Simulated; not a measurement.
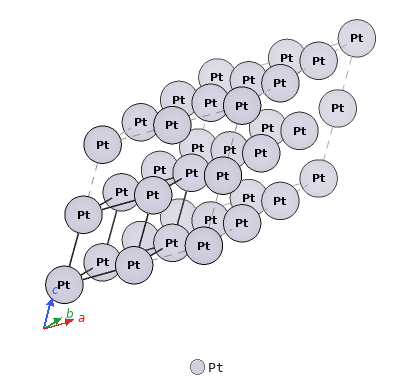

Spheres-only representation of a periodic structure, projected from a general direction. The simulation cell (solid box) is repeated to 2×3×2 cells.

Input for the calculation:
```yaml
crystal:
  lattice:
    - [0.0, 2.0346814308, 2.0346814308]
    - [2.0346814308, 0.0, 2.0346814308]
    - [2.0346814308, 2.0346814308, 0.0]
  atoms:
    - { symbol: Pt, position: [0.0, 0.0, 0.0] }
basis:
  ecutwfc: 420
kpoints:
  mp_grid: { grid: [26, 26, 26] }
hamiltonian:
  xc: pbe
scf:
  occupations: { method: gaussian, width: 0.15 }
output:
  forces: true
  stress: true
  eigenvalues: true
  write_density: true
  write_potential: true
  elf: true
  volumetric_format: npy
```
Run as:
```sh
dft run input.yaml --threads 2 --pin off --max-ram 5120MiB --backend cpu --events-out ev --progress --plain --runs-dir out
```

Electronic-structure method: DFT PBE, scalar-relativistic, plane waves, PAW. Parameters: a kinetic-energy cutoff of 420 eV, k-point mesh 26×26×26, Gaussian smearing of 0.15 eV, no spin polarisation.

Is it conducting or gapped at this level?

Answer. A metal: bands cross the Fermi level.

How far is the cell from zero pressure?

Answer. The computed pressure is -14.9 GPa (stretched: it would shrink).

Its origin is a measured structure from the Crystallography Open Database. The cell was then strained or its atoms displaced on purpose. It went into a calculation with the program.

At this level of theory the cell isn't at rest (stretched, at -15 GPa), so its distances can differ from those at equilibrium, the more so the softer the solid.

Timing: the PBE single point behind this took 3.8 s of wall time on 2 threads of Intel Xeon at 2.7 GHz, with a peak memory of 0.41 GiB. The host was shared with other jobs. The program was a development build.
